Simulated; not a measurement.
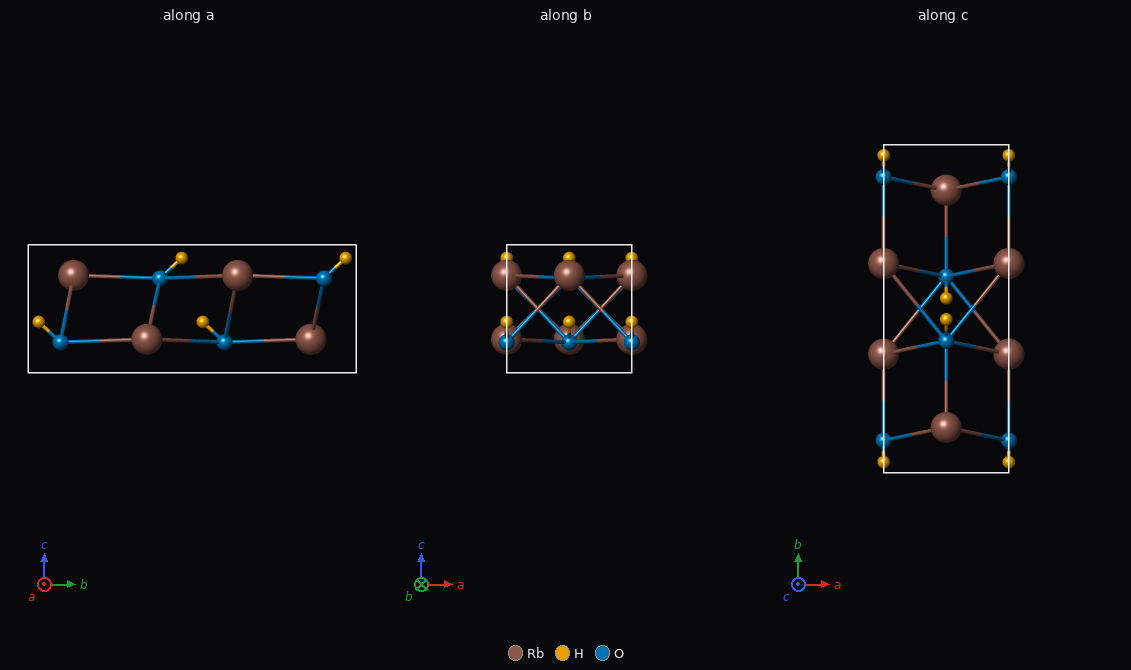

Drawn in the ball-and-stick manner and seen along the a axis, along the b axis and along the c axis. The lines enclose the conventional unit cell; boundary atoms appear with their images.

The lattice constants are a = 4.12 Å, b = 10.79 Å, c = 4.20 Å, α = 90.00°, β = 90.00°, γ = 90.00°.

Question: What is the chemical formula?

Answer: RbHO. The cell holds 4 Rb, 4 H, 4 O, counting shared atoms by their share.

Question: State the lattice type.

Answer: Base-centred orthorhombic.

Question: What is the Hermann-Mauguin symbol of the space group?

Answer: Cmc2_1 (No. 36), with Rb on 4a, H on 4a and O on 4a.

Question: To which atoms is each H bonded?

Answer: One O at about 1.0 Å.

The initial geometry was a structure listed in the Materials Project. Earlier steps of the study may have refined or changed the cell and positions. A calculation with the program used it as input.

A run of the PBEsol single point behind this (6 atoms in its input) took 2.1 s of wall time on 4 threads (processor not recorded). Command: `dft run input.yaml --threads 4 --pin off --max-ram 5120MiB --backend cpu --events-out ev --progress --plain --runs-dir out`. The program was a development build.
